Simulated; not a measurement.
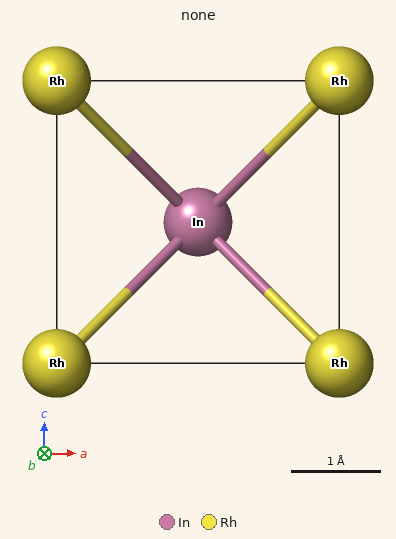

Solid InRh (set up in Pm-3m), relaxed (cell and atoms) with several dispersion corrections. The picture shows the result with none. The picture is a ball-and-stick view of the cell of the calculation, seen along the b axis.

Computed with an electronic-structure code: PBEsol, built-in PAW. (plane-wave cutoff 420 eV; k-point mesh 8 × 8 × 8; occupations fermi-dirac; smearing width 0.05 eV; no spin polarisation; cell and atoms relaxed; force threshold 0.01 eV/Å)

| dispersion correction | volume (Å³/atom) | a (Å) |
| --- | --- | --- |
| none | 16.215 | 3.189 |
| D3(BJ) | 15.720 | 3.156 |
| D3(BJ)-ATM | ? | ? |
| D4 | 15.902 | 3.168 |

> Fill in the missing row.

With D3(BJ)-ATM the volume falls between D3(BJ) (15.720) and D4 (15.902). The calculation gives 15.815 Å³/atom (a = 3.163 Å). In order of volume: D3(BJ) < D3(BJ)-ATM < D4 < none; the spread is 3.1 %.

Run times: 4 timed runs behind this (inputs of 2 atoms) took 3 to 4.5 s of wall time each, on 2 threads of Intel Xeon Platinum 8375C (Ice Lake). The hosts were shared, so the times are rough. The program was a development build.
